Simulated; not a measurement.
Consider BaTiO$_{3}$.

```
CELL_PARAMETERS angstrom
3.99980 0.00000 0.00000
0.00000 3.99980 0.00000
0.00000 0.00000 4.01800
ATOMIC_POSITIONS crystal
Ba 0.99557 0.99064 0.00350
Ti 0.50254 0.49192 0.46877
O 0.47922 0.51432 0.00641
O 0.50273 0.00330 0.50938
O 0.01995 0.49981 0.53994
```

Space group P1; not relaxed (largest force 1.3 eV/Å); computed pressure about 3 GPa in this cell.

Method: Kohn-Sham DFT of a periodic cell, PBE, built-in PAW earlier set.

Predict the valence pseudo-density and electron localisation function between the atoms.

Ti–O (1.96 Å): ρ is about 0.69 e/Å³ halfway; the ELF peaks at about 0.85 in the valence shell of O, 0.5 Å from its nucleus, and is about 0.20 at the midpoint (no localised pair shows between them).
Ti–O (2.05 Å): ρ at the midpoint is about 0.55 e/Å³; the ELF peaks at about 0.85 in the valence shell of O, 0.5 Å from its nucleus, and is about 0.15 at the midpoint: no localised pair shows between them.
Ba–O (2.80 Å): ρ at the midpoint is about 0.21 e/Å³; the ELF is about 0.15 at the midpoint (a closed-shell, largely ionic contact).

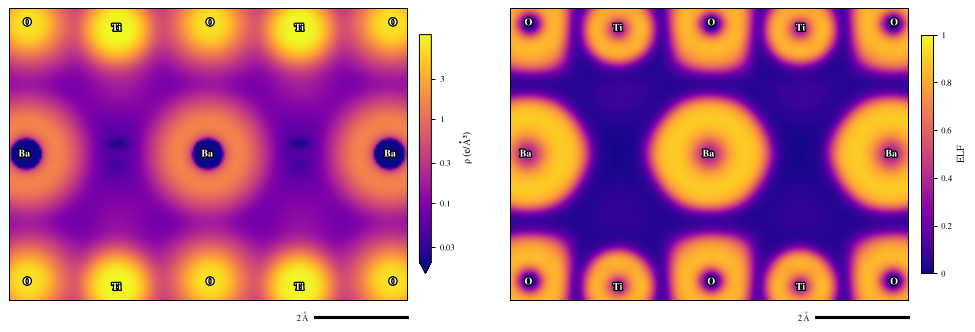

Computed valence pseudo-density and electron localisation function on the (101̄) plane of the conventional cell, in this order. 

Core electrons are frozen (PAW), and the valence fields are smoothed inside the atomic spheres.

Timing: the PBE single point behind this (5 atoms in its input) took 53 s on 2 threads of Intel Xeon Platinum 8259CL (Skylake/Cascade Lake), with a peak memory of 1 GiB. The command was `dft run input.yaml --threads 2 --pin off --max-ram 5632MiB --backend cpu --events-out ev --progress --plain --runs-dir out`. The host was shared, so the time is rough. The program was a development build.
